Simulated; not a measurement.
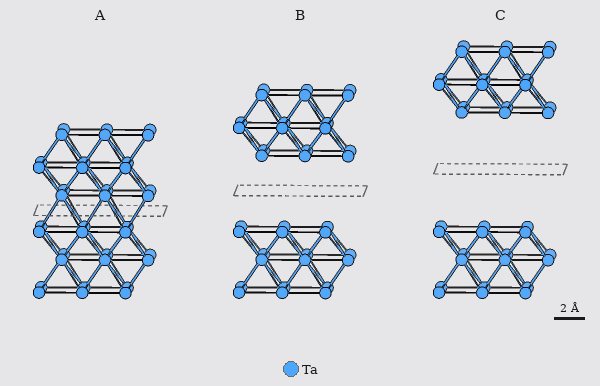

Frames of a one-coordinate scan of crystalline Ta (Fm-3m). The picture is a ball-and-stick view of the layers on both sides of the dashed plane, seen from the side, nearly along that plane.

The calculation used DFT r2SCAN, scalar-relativistic, plane waves, PAW. (plane-wave cutoff 500 eV; k-point mesh 20 × 20 × 7; occupations gaussian; smearing width 0.15 eV; no spin polarisation). Energies (free energies at the smearing named) are counted from the relaxed crystal.

What is being scanned?

The crystal is pulled apart rigidly along the normal of the (0 0 1) plane of the conventional cell, at a cut between a plane of Ta below and one of Ta above, 2.10 Å apart. In the frames the opening is 0.25 Å (A), 3.00 Å (B), 6.00 Å (C). One cut stands in each cell, which starts 8.4 Å high; nothing is relaxed, and the dashed outline marks the cut. Their energies are 0.19 J/m², 5.04 J/m², 5.29 J/m².

Run times: 10 of the runs behind this (r2SCAN single point; inputs of 4 atoms) took 56 s to 1.8 min of wall time each (median 81 s), on 2 threads of Intel Xeon at 2.5 GHz (Skylake/Cascade Lake). The hosts were shared, so the times are rough. The program was a development build.
